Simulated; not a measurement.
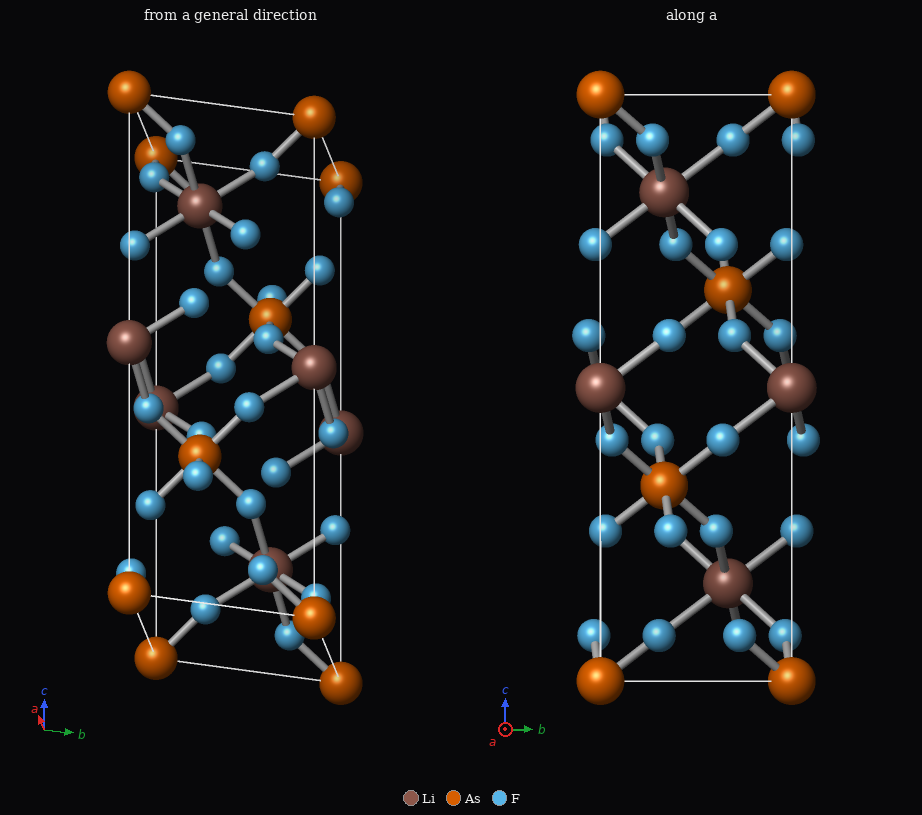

Ball-and-stick representation of a periodic structure, projected from a general direction and along the a axis. One conventional unit cell is framed, with atoms on its boundary repeated.

Bond cut-offs: As–F up to 2.04 Å, F–Li up to 2.41 Å (cut-off distances).

The composition is LiAsF₆.

Question: What is the coordination of F?

Answer: Each F has one Li and one As in a bent arrangement.

Question: What lies around As?

Answer: Six F in an octahedral arrangement.

Question: In how many dimensions do the bonds extend?

Answer: With all bonds counted the structure is a three-dimensional framework. Leaving out the bonds to Li, what remains is separate AsF6 groups.

Provenance: a structure listed in the Materials Project. Earlier steps of the study may have refined or changed the cell and positions. A calculation with the program used it as input.

At this level of theory the cell isn't at rest (compressed, at 7 GPa), so its distances can differ from those at equilibrium, the more so the softer the solid.

Timing: the PBE single point behind this (8 atoms in its input) took 2.4 s of wall time on 4 threads (processor not recorded). Launch command: `dft run input.yaml --threads 4 --pin off --max-ram 5120MiB --backend cpu --events-out ev --progress --plain --runs-dir out`. The program was a development build.
